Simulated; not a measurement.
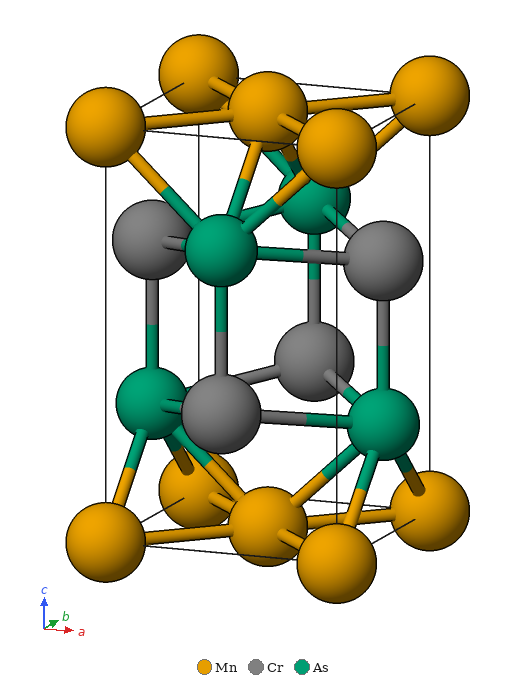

The crystal in a ball-and-stick representation, seen slightly off an axis. Atoms at the boundary of the conventional unit cell (the box) are drawn once for each face, edge or corner they touch.

Question: What is the formula unit?

Answer: MnCrAs. The cell holds 2 Mn, 2 Cr, 2 As, counting shared atoms by their share.

Question: What lattice type does the structure have?

Answer: Primitive tetragonal.

Question: State the space group and its number.

Answer: P4/nmm (No. 129), with Mn on 2a, Cr on 2c and As on 2c.

Question: To which structure type does it belong?

Answer: PbFCl type.

Its origin is a structure listed in the Materials Project. Earlier steps of the study may have refined or changed the cell and positions. A calculation with the program used it as input.

Run time: the PBE single point behind this (6 atoms in its input) took 3.5 min on one thread of Arm Neoverse V2, with a peak memory of 0.71 GiB. The host was shared, so the time is rough. The program was a development build.
